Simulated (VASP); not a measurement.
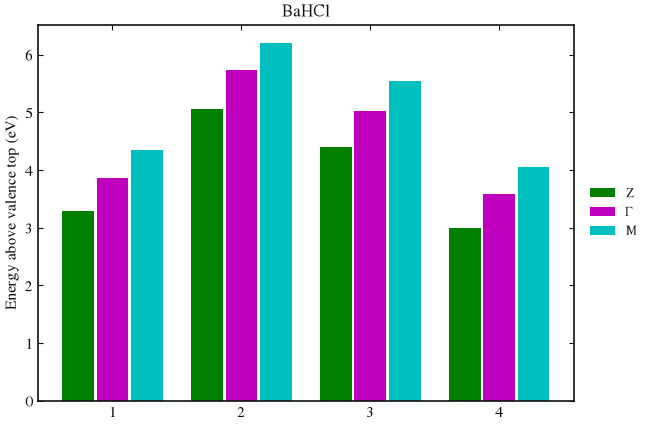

Lowest conduction level at each named k point, counted from the valence-band top at Z, by several methods on one cell of BaHCl, space group P4/nmm (No. 129), 6 atoms in the cell; a = 4.408 Å, c = 7.202 Å (tetragonal axes). All runs are without spin-orbit coupling and carry no moments.

Q: Which column is which method? They are LDA, PBE, HSE06 and G0W0@LDA.

A: 1 is PBE; 2 is G0W0@LDA; 3 is HSE06; 4 is LDA.

| method | program | Z (eV) | Γ (eV) | M (eV) |
| --- | --- | --- | --- | --- |
| LDA | VASP | 2.99 | 3.59 | 4.05 |
| PBE | VASP | 3.29 | 3.86 | 4.34 |
| HSE06 | VASP | 4.40 | 5.03 | 5.54 |
| G0W0@LDA | VASP | 5.06 | 5.74 | 6.21 |

Q: Does G0W0@LDA shift these levels rigidly from LDA?

A: The shifts are +2.07 eV at Z, +2.15 eV at Γ and +2.16 eV at M, and at points that aren't plotted +2.20 eV (X), +2.19 eV (R) and +2.21 eV (A): over the named points that both runs hold, a spread of 0.15 eV on a mean of 2.16 eV, so one shift describes them well.

Settings. LDA: VASP PAW LDA potentials, release 64 (Ba_sv, Cl, H), 6×6×4 k mesh, 520 eV cutoff, Gaussian smearing of 0.02 eV (VASP 6.6.1). PBE: VASP PAW PBE potentials, release 64 (Ba_sv, Cl, H), 6×6×4 k mesh, 520 eV cutoff, Fermi-Dirac smearing of 0.05 eV (VASP 6.6.1). HSE06: VASP PAW PBE potentials, release 64 (Ba_sv, Cl, H), 4×4×2 k mesh, 520 eV cutoff, Gaussian smearing of 0.02 eV (VASP). G0W0@LDA: LDA, VASP PAW LDA potentials, release 64 (Ba_sv_GW, Cl_GW, H_GW), 4×4×2 k mesh, 500 eV cutoff, Gaussian smearing of 0.01 eV (VASP 6.6.1), G0W0 with GW iterations 1, cutoff of the response function 120 eV, frequency points 50 and empty bands 417.

These are four of the 6 methods that were run on this cell. LDA, GGA and most meta-GGA functionals understate gaps. HSE06: the k mesh is coarse, so the values aren't converged, least of all with exact exchange. HSE06: the PAW data sets were made with another functional. G0W0@LDA: the k mesh is coarse, so the values aren't converged. G0W0@LDA: bands, screening cutoff and mesh are small and nothing is extrapolated, so the quasiparticle values aren't converged. The GW values are at finite bands, cutoffs and mesh, short of the basis limit.

Time and hardware: 4 timed runs behind this (inputs of 6 atoms) took 85 s to 14 min of wall time each, on 1 to 4 MPI ranks of various Intel Xeon processors. Of these: PBE single point, 85 s on one MPI rank; HSE06 band structure, 10 min on 4 MPI ranks. Launch command of the longest: `mpirun -np 4 vasp_std > vasp.out`. The times give a sense of scale, and aren't a controlled comparison. The hosts were shared with other jobs, which can slow a run.
